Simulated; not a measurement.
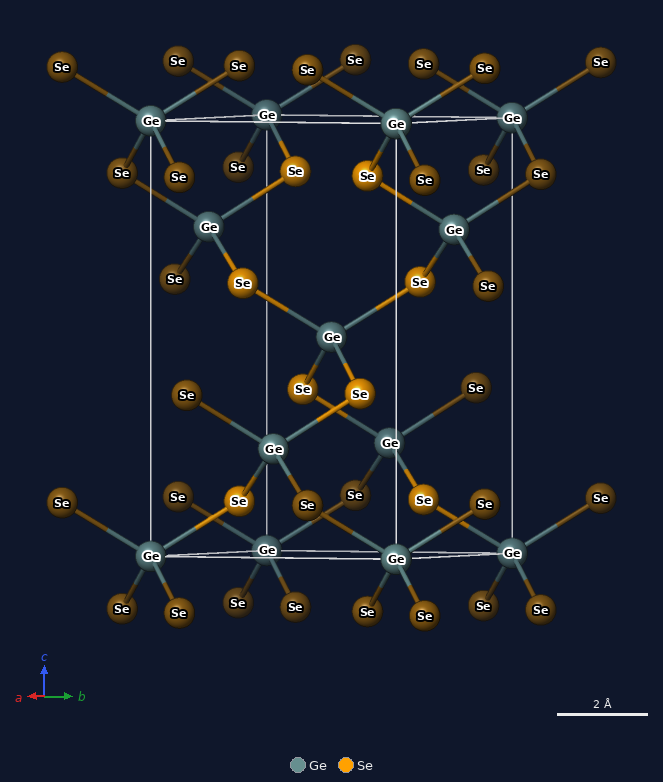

Figure 1. The structure as given in the input (ball-and-stick view of the cell 2 times as large as that of the calculation, set on its symmetry axes, seen at an oblique angle; neighbours outside the cell are drawn fainter).

Run report: GeSe$_{2}$, band-structure calculation

- system: GeSe$_{2}$ (I-42d, 6 atoms in the cell)
- method: DFT r2SCAN, scalar-relativistic, plane waves, PAW, no spin polarisation

The structure derives from a Materials Project entry. Figures and captions count atoms from 1; the log counts them from 0 in places.

## Log
```
scf.n_extra_bands = 15 over 46 filled bands (N_el = 92.0): the run solves 61 bands
Engine: dft, x86_64-unknown-linux-gnu
Pseudopotentials: kind: paw
Pseudopotential: Ge, paw, valence charge 14, recommended cutoff 500 eV (meta_gga), Ge.paw
Pseudopotential: Se, paw, valence charge 16, recommended cutoff 500 eV (meta_gga), Se.paw
Functional definition: r2SCAN
  parameter k0 = 0.174
  parameter k1 = 0.065
  parameter a1 = 4.9479
  exchange = r2scan_x(k0 = k0, k1 = k1, a1 = a1)
  correlation = r2scan_c
Crystal: 6 atoms, lattice volume = 177.130 Å³
Basis set: ecut = 500 eV, 4513 PW (Γ), exchange–correlation on 192×192×192 points (64 copies of the dense FFT grid, shifted against one another)
Bands: 61, of which v1, the nominal top of the filled ones, is band 46 counted from 1 (45 counted from 0)
Symmetry: 8 space group operations
Space group: I-42d (ITA 122), of the structure as read, at distance tolerance 5.6e-5 Å
k-points: 30 of 216 (time reversal used)
Non-local potential: Ge, projectors of the file, l = 0: 2, l = 1: 2, l = 2: 3, l = 3: 1
Non-local potential: Se, projectors of the file, l = 0: 2, l = 1: 2, l = 2: 3, l = 3: 1
PAW form: soft (Blöchl's): semilocal exchange-correlation on the pseudo side does not see the compensation charge
PAW frozen core: Ge, regenerated for the run's functional (the file was generated under x = pbe(κ = 0.804, μ = 0.2195149727645171), c = pbe(β = 0.06672455060314922))
PAW frozen core: Se, regenerated for the run's functional (the file was generated under x = pbe(κ = 0.804, μ = 0.2195149727645171), c = pbe(β = 0.06672455060314922))
PAW one-centre angular grid: Ge, 590 points (default); XC on 160 Gauss nodes
PAW one-centre angular grid: Se, 590 points (default); XC on 160 Gauss nodes
Initial density: superposition of atomic densities (neutral atoms: chi_scale 0, normalization atom), corrected by the library's trained network
Initial wavefunctions: pseudopotential atomic-orbital guess
Functional: x = r2scan, c = r2scan; τ floored in thin density (d = 2e-4 eV/Å³)
SCF iter   1: F=—  HF=-30520.133448 eV  |F-HF|=—  |Δ(HF+E_count)|=         —  Δρ=4.25e-3  dr2=2.58e-2  dr2_τ=1.52e-2  ethr=1.77e-3  ⟨swp⟩=6.0  Hψ=7148  notcnv=0  defer=41
preconditioner: auto → Resta (q_TF=auto, 2.446 Å⁻¹)  ε∞=2.7  [insulator: Δε(μ)=1.960 eV  Ē_g=12.108 eV  σ=0.020 eV  W_gap=1.00  n_scr=50 (ndim 8)  ℏωp=15.8 eV  f_vac=0.169  D(μ)=0.00/eV (n_scr^D=0)  ε∞_Penn≈2.7]
SCF iter   2: F=—  HF=-30520.144272 eV  |F-HF|=—  |Δ(HF+E_count)|=   1.08e-2  Δρ=1.77e-3  dr2=5.23e-3  dr2_τ=1.19e-4  ethr=2.81e-5  ⟨swp⟩=2.1  Hψ=3720  notcnv=0  defer=242
SCF iter   3: F=—  HF=-30520.144372 eV  |F-HF|=—  |Δ(HF+E_count)|=   1.00e-4  Δρ=7.40e-4  dr2=6.31e-4  dr2_τ=9.10e-6  ethr=5.69e-6  ⟨swp⟩=2.0  Hψ=2105  notcnv=0  defer=242
SCF iter   4: F=—  HF=-30520.144497 eV  |F-HF|=—  |Δ(HF+E_count)|=   1.24e-4  Δρ=1.52e-4  dr2=3.29e-5  dr2_τ=6.60e-7  ethr=6.85e-7  ⟨swp⟩=2.0  Hψ=2368  notcnv=0  defer=242
SCF iter   5: F=—  HF=-30520.144472 eV  |F-HF|=—  |Δ(HF+E_count)|=   2.46e-5  Δρ=3.40e-5  dr2=2.28e-6  dr2_τ=7.45e-8  ethr=3.58e-8  ⟨swp⟩=2.0  Hψ=2368  notcnv=0  defer=242
SCF iter   6: F=—  HF=-30520.144472 eV  |F-HF|=—  |Δ(HF+E_count)|=   2.03e-7  Δρ=1.57e-5  dr2=4.68e-7  dr2_τ=7.53e-9  ethr=2.47e-9  ⟨swp⟩=2.0  Hψ=2968  notcnv=0  defer=242
SCF iter   7: F=-30520.144472 eV  HF=-30520.144472 eV  |F-HF|=3.55e-8  |Δ(HF+E_count)|=   3.09e-7  Δρ=3.97e-6  dr2=3.07e-8  dr2_τ=4.68e-10  ethr=1.09e-10  ⟨swp⟩=14.3  Hψ=13072  notcnv=0
SCF 1 converged in 7 iterations: F = -30520.144472 eV  dr2 = 3.07e-8
  Residual-converged pass: ⟨swp⟩=1.0  Hψ=1952  notcnv=0  max |occ|·‖R‖ = 7.0e-9 eV (tolerance 1.0e-8 eV)  dr2=3.07e-8  dr2_τ=4.68e-10  dr2_onsite=1.29e-9  max |Δocc| = 0.0e0
  greatest PAW one-centre occupation: 1.000 electrons in one spin orbital (limit 2), on the Se atom at site 5 (counted from 0), in its partial waves of l = 2
```

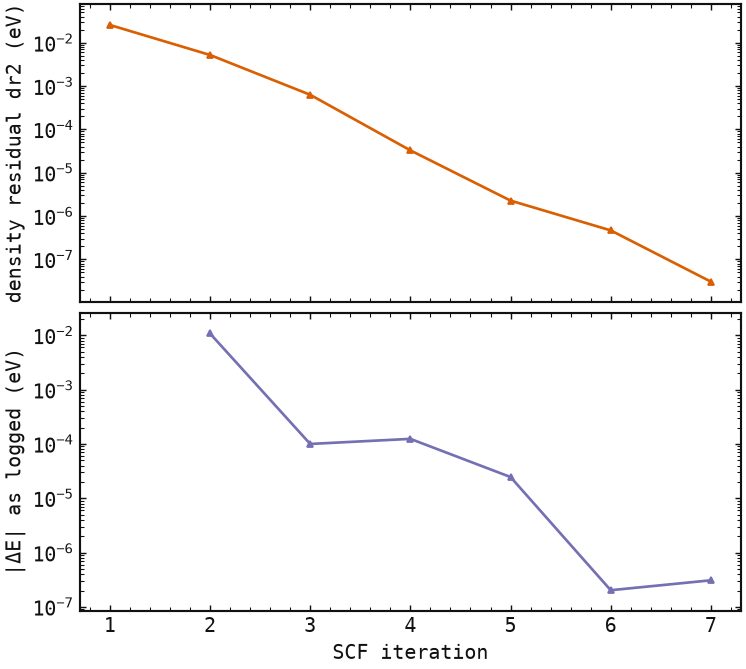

Figure 2. Convergence of the self-consistent field: density residual dr2 and size of the energy change against the SCF iteration. The residual falls at every step.

```
NSCF: frozen V_eff on 130 k-points
NSCF: frozen V_eff on 75 k-points
SCF converged after 7 iterations
Free energy (F): -30520.144472 eV
Harris-Foulkes:  -30520.144472 eV  (|F-HF|=3.55e-8)
Internal energy: -30520.144472 eV  (E = F + TS)
E sigma→0 (E₀):  -30520.144472 eV
Fermi energy:    5.575605 eV
--- Per-component energies (eV) ---
  E_band       = -2164.058084
  E_kinetic    = 689.523704
  E_local      = -16721.810399  (includes V_loc(G=0)·N_el)
  E_nonlocal   = -1538.283235
  E_hartree    = 7879.966575
  E_xc         = -527.255457
  E_vxc        = -553.764381  (∫ρ·V_xc dr)
  E_paw        = -11771.077542  (= ΣΔE_a)
  E_vpaw       = 171.559720  (= ΣTr[D̂ρ^β])
  E_aug_tail   = -0.000790  (compensation charges beyond the density's cutoff)
  E_vtau       = 28.788415  (kinetic-family band-sum trace: ∫τ·v_τ [+ j·A + Jᵃ·Aᵃ] dr)
  E_ewald      = -8521.976716
  E_core_change = -9.230613  (= ΣΔE_core)
  E_smearing   = -0.000000  (= −TS)
  E_closure    = 0.000000  (closes the sum)
  Σ components = -30520.144472   (vs F -30520.144472, Δ=0.00e0)
--- Forces (eV/Å), atoms counted from 1 ---
  atom   1  Ge     0.00000000     0.00000000     0.00000000
  atom   2  Ge     0.00000000    -0.00000000     0.00000000
  atom   3  Se     0.00000000     0.30136973     0.00000000
  atom   4  Se     0.30136973     0.00000000     0.00000000
  atom   5  Se    -0.30136973    -0.00000000     0.00000000
  atom   6  Se     0.00000000    -0.30136973     0.00000000
  max |Σ_I F_I| component: 5.55e-17 eV/Å
--- Stress (GPa, compression-positive) ---
       -2.153036      -0.000000      -0.000000
       -0.000000      -2.153036      -0.000000
        0.000000      -0.000000      -1.767661
  P = ⅓ Tr σ = -2.0246 GPa (-20.246 kbar)
--- Band table (eV; the first three rows and the last of 30) ---
  k-point 0: bands = ["-43.2016", "-43.2013", "-43.2013", "-43.2013", "-43.1997", "-43.1995", "-43.1995", "-43.1993", "-43.0497", "-43.0495", "-43.0495", "-43.0494", "-42.9920", "-42.9919", "-42.9919", "-42.9919", "-42.9618", "-42.9618", "-42.9617", "-42.9617", "-20.6940", "-20.6842", "-20.6842", "-20.6823", "-20.6715", "-20.6715", "-20.6500", "-20.6476", "-20.6463", "-20.6432", "-9.7403", "-7.8738", "-7.8738", "-7.5080", "-4.4848", "-1.2490", "0.2081", "0.2081", "1.0623", "1.4807", "2.9045", "2.9045", "2.9752", "4.2634", "4.2634", "4.6061", "6.6632", "7.4188", "7.7130", "9.3746", "9.3746", "9.9224", "11.7812", "11.8814", "11.8814", "12.9842", "13.6669", "14.0561", "14.3858", "14.3858", "14.6921"]
  k-point 1: bands = ["-43.2016", "-43.2013", "-43.2013", "-43.2013", "-43.1997", "-43.1995", "-43.1994", "-43.1993", "-43.0497", "-43.0495", "-43.0495", "-43.0494", "-42.9920", "-42.9919", "-42.9919", "-42.9919", "-42.9618", "-42.9618", "-42.9617", "-42.9617", "-20.6936", "-20.6859", "-20.6833", "-20.6807", "-20.6723", "-20.6721", "-20.6497", "-20.6472", "-20.6466", "-20.6434", "-9.6259", "-8.0383", "-7.9038", "-7.5664", "-4.2736", "-1.5908", "0.3115", "0.5327", "1.2446", "1.3931", "2.9255", "2.9293", "3.1783", "3.8220", "4.1888", "4.3425", "7.0520", "7.4685", "8.1613", "9.2144", "9.5044", "10.0007", "11.1711", "11.4337", "12.5701", "12.7413", "13.6028", "13.7202", "14.1753", "14.4105", "15.0638"]
  k-point 2: bands = ["-43.2015", "-43.2014", "-43.2013", "-43.2013", "-43.1997", "-43.1995", "-43.1994", "-43.1993", "-43.0496", "-43.0495", "-43.0495", "-43.0495", "-42.9919", "-42.9919", "-42.9919", "-42.9919", "-42.9618", "-42.9618", "-42.9617", "-42.9617", "-20.6925", "-20.6883", "-20.6809", "-20.6785", "-20.6745", "-20.6738", "-20.6490", "-20.6472", "-20.6461", "-20.6440", "-9.3093", "-8.4146", "-7.9400", "-7.7291", "-3.7445", "-2.2824", "0.6740", "0.9821", "1.2061", "1.6498", "2.4695", "2.9729", "3.6092", "3.8261", "4.0827", "4.1920", "7.0240", "7.2006", "8.6375", "9.2526", "9.4944", "9.9007", "10.2822", "11.5670", "12.3343", "12.7411", "13.3462", "13.7979", "14.1195", "14.4097", "15.0209"]
  k-point 29: bands = ["-43.2015", "-43.2015", "-43.2012", "-43.2012", "-43.1995", "-43.1995", "-43.1995", "-43.1995", "-43.0495", "-43.0495", "-43.0495", "-43.0495", "-42.9920", "-42.9920", "-42.9919", "-42.9919", "-42.9618", "-42.9618", "-42.9617", "-42.9617", "-20.6881", "-20.6881", "-20.6855", "-20.6855", "-20.6701", "-20.6701", "-20.6487", "-20.6487", "-20.6450", "-20.6450", "-8.8680", "-8.8680", "-7.9273", "-7.9273", "-2.9237", "-2.9237", "0.9232", "0.9232", "2.4139", "2.4139", "2.5689", "2.5689", "2.8371", "2.8371", "4.2323", "4.2323", "6.5452", "6.5452", "8.0292", "8.0292", "9.5670", "9.5670", "11.7408", "11.7408", "11.9396", "11.9396", "13.6705", "13.6705", "15.0304", "15.0304", "16.0239"]
--- Löwdin populations: 6 sites ---
  site symbol       q [e]
     0     Ge     13.5245
     1     Ge     13.5245
     2     Se     16.1659
     3     Se     16.1659
     4     Se     16.1659
     5     Se     16.1659
  spilling = 0.003125 (of n_electrons = 92.000000)
--- Bader charges: 6 sites ---
  site symbol  charge [e]  shift [e]
     0     Ge      0.9859     0.0010
     1     Ge      0.9859     0.0010
     2     Se     -0.4929     0.0005
     3     Se     -0.4929     0.0005
     4     Se     -0.4929     0.0005
     5     Se     -0.4929     0.0005
  estimated error of the sums over rays = 3.0e-4 e
```

## File populations.tsv
```
# site	symbol	l	j	q
# orbitals = lowdin
# n_electrons = 92.000000
# spilling = 0.003125
0	Ge	0_4S	-	1.320816
0	Ge	1_4P	-	2.205425
0	Ge	2_3D	-	9.998281
1	Ge	0_4S	-	1.320816
1	Ge	1_4P	-	2.205425
1	Ge	2_3D	-	9.998281
2	Se	0_4S	-	1.814028
2	Se	1_4P	-	4.352072
2	Se	2_3D	-	9.999770
3	Se	0_4S	-	1.814028
3	Se	1_4P	-	4.352072
3	Se	2_3D	-	9.999770
4	Se	0_4S	-	1.814028
4	Se	1_4P	-	4.352072
4	Se	2_3D	-	9.999770
5	Se	0_4S	-	1.814028
5	Se	1_4P	-	4.352072
5	Se	2_3D	-	9.999770
```

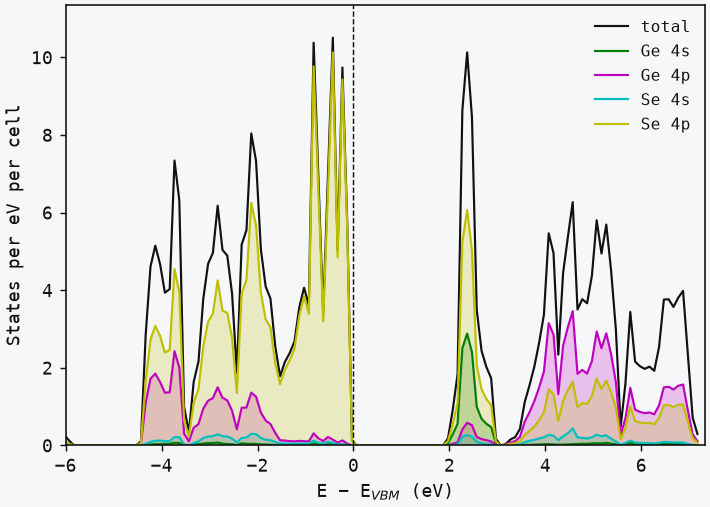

Figure 3. Density of states (projected on Löwdin-orthogonalised atomic shells), with energies from the valence-band top. There is a gap of 1.94 eV on the k-point mesh.

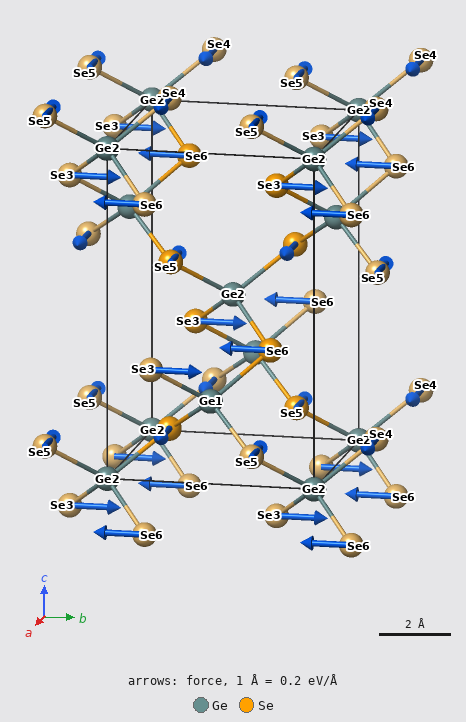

Figure 4. Forces on the atoms as blue arrows (ball-and-stick view of the cell 2 times as large as that of the calculation, set on its symmetry axes, seen slightly off an axis; neighbours outside the cell are drawn fainter; atoms are numbered from 1 in the order of the input). The largest act on all 4 Se atoms (0.30 eV/Å). The geometry is not a stationary point of this energy.

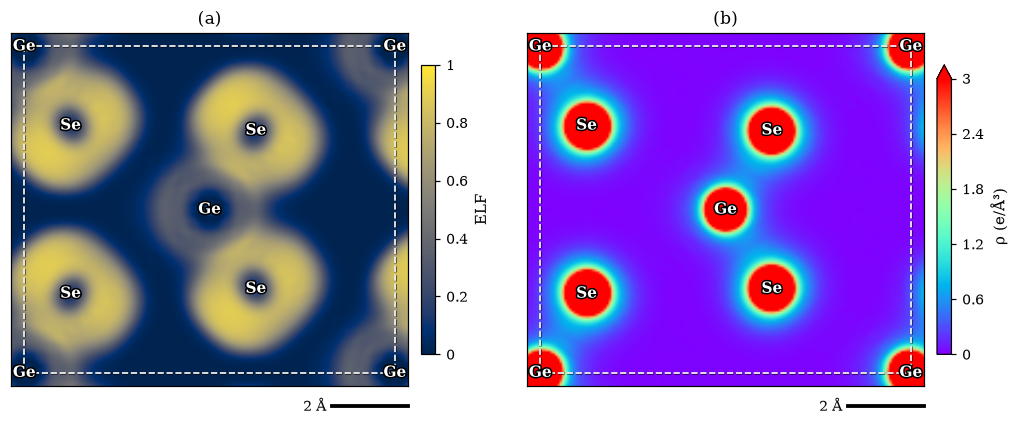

Figure 5. (a) electron localisation function; (b) valence charge density (pseudo) on the (110) plane of the conventional cell. Ge–Se (2.40 Å): ρ at the midpoint is about 0.59 e/Å³; the ELF is about 0.75 at the midpoint. Away from the nuclei the density in this plane falls to 0.008 e/Å³ at its lowest. The fields are those of the smooth PAW valence density.

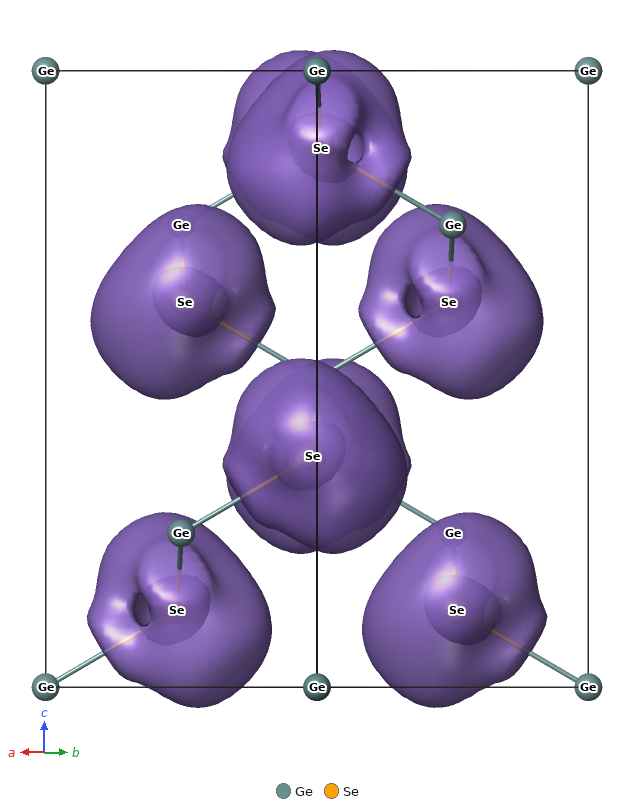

Figure 6. Isosurface of the electron localisation function at 0.65 (purple), seen along [110]. Only the valence region is drawn (cores and ρ < 0.01 e/Å³ removed). Sticks mark near contacts. The outline is the cell set on symmetry axes. Along the contacts the grid gives the following. Ge–Se (2.40 Å): the ELF is about 0.75 at the midpoint.

This output came from the following input.

## The input
```yaml
crystal:
  lattice:
    - [-3.0212119839, 3.0212119839, 4.8514229674]
    - [3.0212119839, -3.0212119839, 4.8514229674]
    - [3.0212119839, 3.0212119839, -4.8514229674]
  atoms:
    - { symbol: Ge, position: [0.75, 0.25, 0.5] }
    - { symbol: Ge, position: [0.0, 0.0, 0.0] }
    - { symbol: Se, position: [0.6400250776, 0.625, 0.5150250776] }
    - { symbol: Se, position: [0.375, 0.8900250776, 0.0150250776] }
    - { symbol: Se, position: [0.875, 0.3599749224, 0.9849749224] }
    - { symbol: Se, position: [0.1099749224, 0.125, 0.4849749224] }
basis:
  ecutwfc: 500
kpoints:
  mp_grid: { grid: [6, 6, 6] }
  band_path:
    path:
      - [[0.0, 0.0, 0.0], [0.0, 0.0, 0.5], [0.25, 0.25, 0.25], [0.0, 0.5, 0.0], [0.0, 0.0, 0.0], [0.5, 0.5, -0.5], [0.34695364, 0.65304636, -0.34695364]]
      - [[-0.34695364, 0.34695364, 0.34695364], [0.0, 0.0, 0.0]]
      - [[0.0, 0.0, 0.5], [-0.19390728, 0.19390728, 0.5]]
      - [[0.5, 0.5, -0.19390728], [0.5, 0.5, -0.5]]
    npoints: 14
hamiltonian:
  xc: r2scan
scf:
  occupations: { method: gaussian, width: 0.02 }
  n_extra_bands: 15
output:
  forces: true
  stress: true
  eigenvalues: true
  populations: true
  dos: { projected: true, de: 0.02, nscf_kmesh: { grid: [9, 9, 9] } }
  bader: true
  write_density: true
  write_potential: true
  elf: true
  volumetric_format: npy
```

Command:
```bash
dft run input.yaml --threads 1 --pin off --max-ram 2560MiB --backend cpu --events-out ev --progress --plain --runs-dir out
```

## Results in brief

- outcome: converged
- space group (tolerance 0.01 Å): I-42d (122)
- electrons treated: 92
- free energy: −30520.1445 eV
- Fermi energy: 5.576 eV
- gap on the k-point mesh: 1.94 eV
- gap on the band path: 1.92 eV
- pressure: −2.02 GPa
- largest force (length of the vector): 0.301 eV/Å
- hardware: 1 thread of AMD EPYC (Zen 3), 189 GiB of memory available, shared host
- wall time: 8.2 min
- peak memory: 1.5 GiB
